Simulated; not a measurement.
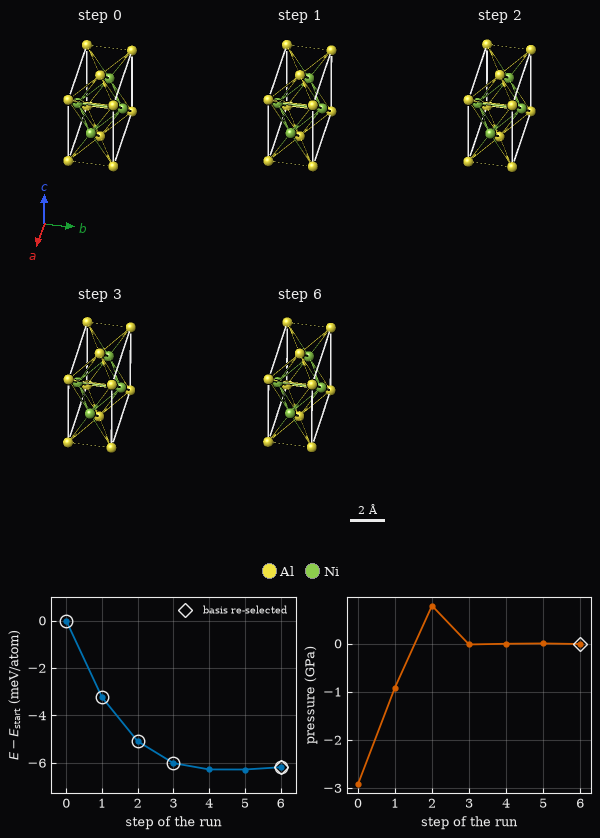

Frames of a relaxation of a crystal of AlNi (built on the database_12 type), marked on the history of the run. A ball-and-stick model of the conventional cell (2 times the calculation's cell), seen from a free direction. Lengths and directions refer to the drawn axes.

Case: structure listed in a database for this formula (C2/m, No. 12).

Computed with an electronic-structure code, DFT r2SCAN, scalar-relativistic, plane waves, PAW.

Input
```yaml
crystal:
  lattice:
    - [2.300681, -1.39468, 0.0]
    - [2.300681, 1.39468, 0.0]
    - [-1.356451, 0.0, 3.880838]
  atoms:
    - { symbol: Al, position: [0.0, 0.0, 0.0] }
    - { symbol: Ni, position: [0.5, 0.5, 0.5] }
basis:
  ecutwfc: 500
kpoints:
  mp_grid: { grid: [24, 24, 14] }
hamiltonian:
  xc: r2scan
scf:
  occupations: { method: gaussian, width: 0.1 }
output:
  forces: true
  stress: true
  eigenvalues: true
relax:
  adjacent_minimum: "off"
  f_tol: 0.01
  max_steps: 80
  cell: { stress_tol: 0.05 }
```

Launched with:
```bash
dft run input.yaml --threads 1 --pin off --max-ram 3072MiB --backend cpu --events-out ev --progress --plain --runs-dir out
```

Q: Describe the path.

A: The atoms keep their places relative to the cell (all moves are under 0.005 Å). Cell: a 4.601 → 4.669 Å (+1.5 %), b 2.789 → 2.698 Å (−3.3 %), c 4.111 → 4.176 Å (+1.6 %), β 109.3° → 111.8°. Volume −2.0 %. Some distances before and after: Al1–Al1 2.789 → 2.698 Å, Ni2–Ni2 2.789 → 2.698 Å, Al1–Ni2 2.529 → 2.487 Å, Ni2–Ni2 (another image) 2.690 → 2.696 Å. The space group (tolerance 0.01 Å) goes from C2/m (No. 12) to R-3m (No. 166). The energy falls by 6.2 meV per atom in 5 accepted moves (6 points after the start). All forces vanish by symmetry, so only the cell relaxes. Pressure: −2.92 GPa at the start and −0.01 GPa at the end. The SCF was repeated once at an unchanged geometry on a basis and grid sized afresh for the cell, which shifted the energy by 0.1 meV per atom at most. The run took 13 min on 1 thread of Arm Neoverse V2 (shared host), peak memory 1.2 GiB. Energy changes below include the shifts from bases selected anew. From step 0 to 1: volume −1.4 %, energy −3.2 meV per atom. From step 1 to 2: volume −1.1 %, energy −1.9 meV per atom. From step 2 to 3: volume +0.5 %, energy −0.9 meV per atom. From step 3 to 6: energy −0.2 meV per atom.
